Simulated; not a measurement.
InGaAs$_{2}$: several calculations on one system

### A change

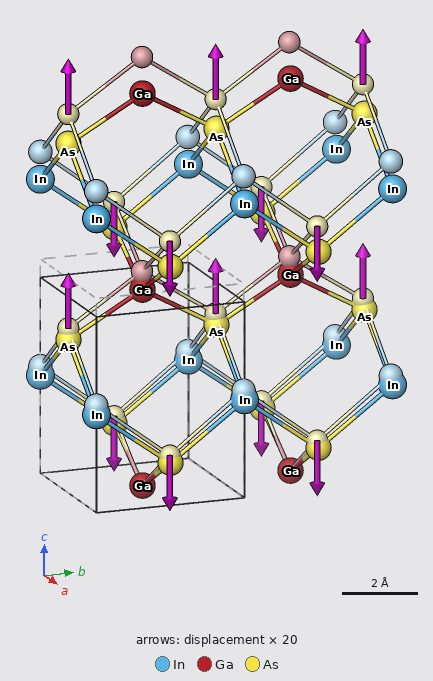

A symmetric starting cell of InGaAs$_{2}$, drawn pale, and a changed version of it, drawn solid. The purple arrows show how the atoms are displaced (without the part that the change of the cell carries along), magnified 20 times. Besides, the cell is strained by −8.5 % along c and +0.5 % across it (volume −7.6 %). Style: ball-and-stick. Shown: the cell of the calculation, repeated 1 × 2 × 2 with one cell outlined, slightly off an axis.

The calculation used DFT PBE, scalar-relativistic, plane waves, PAW. Set-up: plane-wave cutoff 420 eV; k-point mesh 6 × 6 × 6; occupations gaussian; smearing width 0.02 eV; no spin polarisation.

### Describe the displacements and the computed response.

The As atoms are displaced by 0.08 Å relative to the cell. No relaxation follows. The starting cell wasn't computed here and needn't be at equilibrium, so pressure and forces aren't due to the change alone. The pressure is 4.7 GPa (not all of it need come from the change, since the unchanged cell can be under pressure at this level too). The principal stresses (compression positive) are 6.5 GPa along c and 3.8 GPa across it. The largest forces, 0.68 eV/Å, act on 2 As atoms of the calculation's cell. The forces point straight back along the displacements (cosine −1.00). Near-neighbour distances before and after: As–Ga 2.524 → 2.431 Å, As–In 2.650 → 2.624 Å. The space group stays P-4m2 (No. 115).

### A change

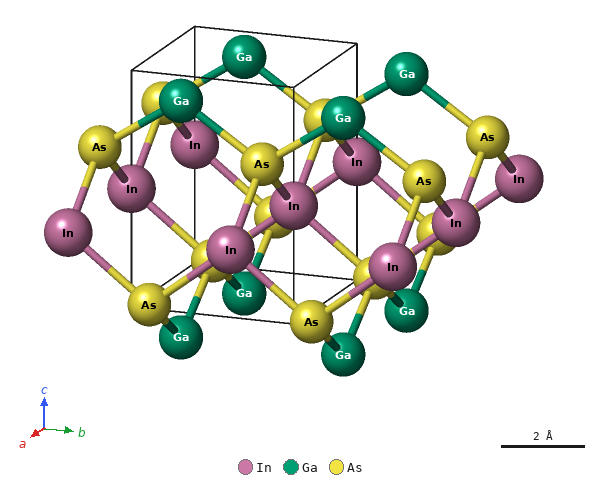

Reference structure: a symmetric starting cell of InGaAs₂. Style: ball-and-stick. Shown: the cell of the calculation, repeated 2 × 2 × 1 with one cell outlined, slightly off an axis.

Computed with an electronic-structure code, DFT PBE, scalar-relativistic, plane waves, PAW. Settings: plane-wave cutoff 420 eV; k-point mesh 6 × 6 × 6; occupations gaussian; smearing width 0.02 eV; no spin polarisation.

The variant: The cell is strained by −2.7 % along c and +6.3 % across it (volume +9.9 %) and the As atoms are displaced by 0.21 Å relative to the cell: As3 0.21 Å along −c. No relaxation follows. The starting cell wasn't computed here and needn't be at equilibrium, so pressure and forces aren't due to the change alone.

The input:
```yaml
crystal:
  lattice:
    - [4.4912185271, 0.0, 0.0]
    - [0.0, 4.4912185271, 0.0]
    - [0.0, 0.0, 5.8012296255]
  atoms:
    - { symbol: In, position: [0.0, 0.0, 0.5] }
    - { symbol: Ga, position: [0.5, 0.5, 0.0] }
    - { symbol: As, position: [0.5, 0.0, 0.7328951998] }
    - { symbol: As, position: [0.0, 0.5, 0.2671048002] }
basis:
  ecutwfc: 420
kpoints:
  mp_grid: { grid: [6, 6, 6] }
hamiltonian:
  xc: pbe
scf:
  occupations: { method: gaussian, width: 0.02 }
output:
  forces: true
  stress: true
  eigenvalues: true
  populations: true
```

### What is the effect?

Among the bonded contacts that change: As–Ga 2.524 → 2.728 Å, As–In 2.650 → 2.621 Å. The space group stays P-4m2 (No. 115). The pressure is −2.8 GPa (not all of it need come from the change, since the unchanged cell can be under pressure at this level too). The principal stresses (compression positive) are −1.5 GPa along c and −3.5 GPa across it. The largest forces, 1.6 eV/Å, act on As3 and As4; on As3 it points along +c. The forces point straight back along the displacements (cosine −1.00).

The changed structure in the same view:

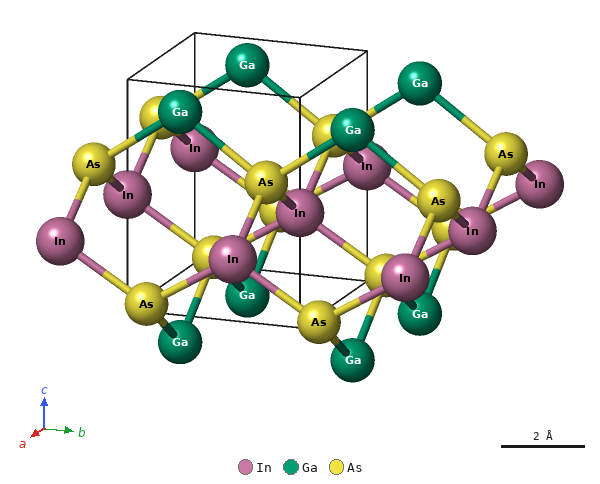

### Distortion

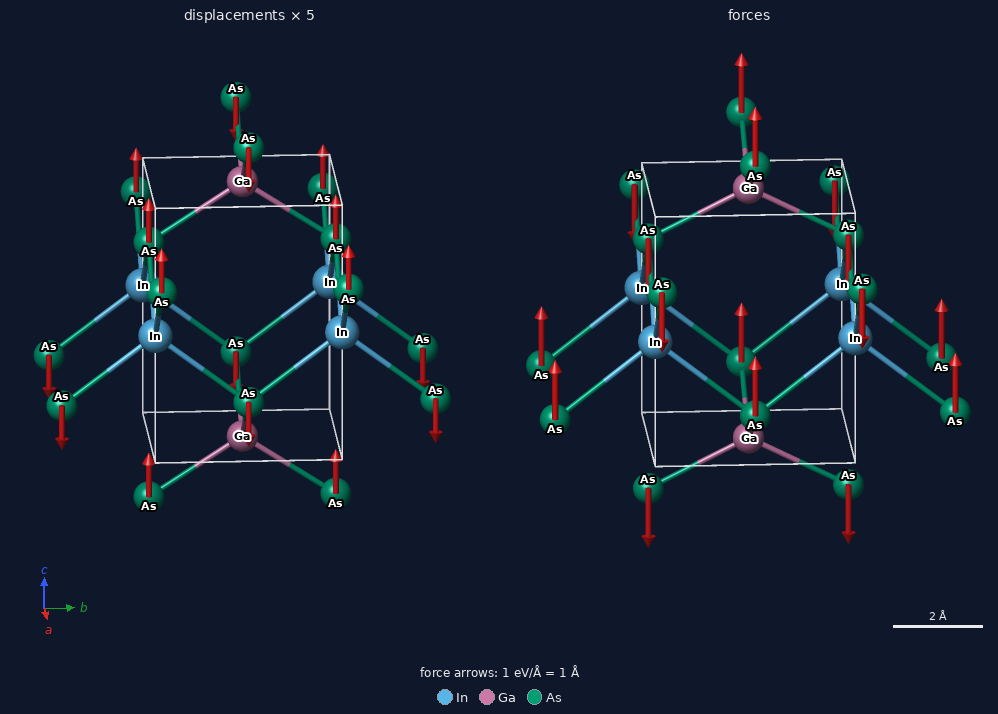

Left: a symmetric starting cell of InGaAs2, with red arrows for the displacements applied to it (without the part that the change of the cell carries along). Right: the displaced structure with the computed forces. Besides, the cell is strained by −1.9 % along c and +7.1 % across it (volume +12.4 %). A ball-and-stick model of the cell of the calculation, seen from a free direction.

Theory: DFT PBE, scalar-relativistic, plane waves, PAW. (plane-wave cutoff 420 eV; k-point mesh 6 × 6 × 6; occupations gaussian; smearing width 0.02 eV; no spin polarisation)

Question: How do the forces relate to the distortion?

Answer: The As atoms are displaced by 0.21 Å relative to the cell. No relaxation follows. The starting cell wasn't computed here and needn't be at equilibrium, so pressure and forces aren't due to the change alone. The pressure is −4.4 GPa (not all of it need come from the change, since the unchanged cell can be under pressure at this level too). The principal stresses (compression positive) are −3.5 GPa along c and −4.9 GPa across it. The largest forces, 1.4 eV/Å, act on 2 As atoms of the calculation's cell. The forces point straight back along the displacements (cosine −1.00). Among the bonded contacts that change: As–In 2.650 → 2.877 Å, As–Ga 2.524 → 2.535 Å. The space group stays P-4m2 (No. 115).

### Distortion

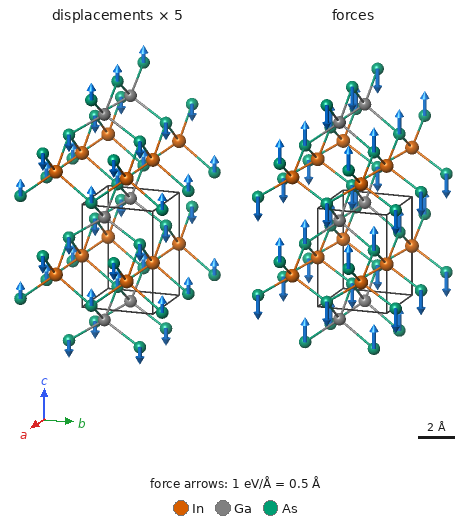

Left: a symmetric starting cell of InGaAs2, with blue arrows for the displacements applied to it (without the part that the change of the cell carries along). Right: the displaced structure with the computed forces. Besides, the cell is strained by −4.4 % along c and −2.9 % across it (volume −9.8 %). Style: ball-and-stick. Shown: the cell of the calculation, repeated 2 × 1 × 2 with one cell outlined, slightly off an axis.

All numbers below come from an electronic-structure code, DFT PBE, scalar-relativistic, plane waves, PAW. Settings: plane-wave cutoff 420 eV; k-point mesh 6 × 6 × 6; occupations gaussian; smearing width 0.02 eV; no spin polarisation.

### Where do the forces point?

The As atoms are displaced by 0.20 Å relative to the cell. No relaxation follows. The starting cell wasn't computed here and needn't be at equilibrium, so pressure and forces aren't due to the change alone. The pressure is 9.5 GPa (not all of it need come from the change, since the unchanged cell can be under pressure at this level too). The principal stresses (compression positive) are 8.4 GPa along c and 10.0 GPa across it. The largest forces, 2.9 eV/Å, act on 2 As atoms of the calculation's cell. The forces point straight back along the displacements (cosine −1.00). Some distances before and after: As–In 2.650 → 2.444 Å, As–Ga 2.524 → 2.555 Å. The space group stays P-4m2 (No. 115).

Cost: 4 timed runs behind this (PBE single point; inputs of 4 atoms) took 14 to 22 s of wall time each, on one thread (processor not recorded). The program was a development build.
